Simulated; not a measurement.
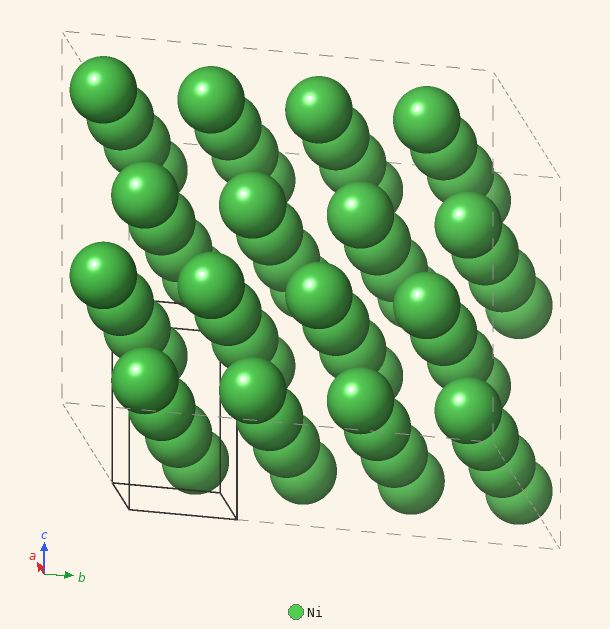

Spheres-only model, viewed from a general direction. Shown are 4×4×2 repeats of the conventional unit cell, one of them outlined in solid lines. Cell: a = 2.483 Å, b = 2.483 Å, c = 4.088 Å, α = 90.00°, β = 90.00°, γ = 120.00°.

Characterise what is shown.

The element is nickel. Its lattice is primitive hexagonal, its space group P6_3/mmc (No. 194). The arrangement is known as hexagonal close-packed (Mg type). The cell holds two atoms. Each Ni has twelve Ni in an anticuboctahedral arrangement at about 2.5 Å.

Starting structure: a structure based on an entry of the Materials Project. The final geometry of a relaxation with the program, DFT PBE, scalar-relativistic, plane waves, PAW is shown.

Time and hardware: the PBE cell relaxation behind this (2 atoms in its input) took 66 s of wall time on 2 threads of Arm Neoverse V1, with a peak memory of 0.54 GiB. The host was shared with other jobs. The program was a development build.
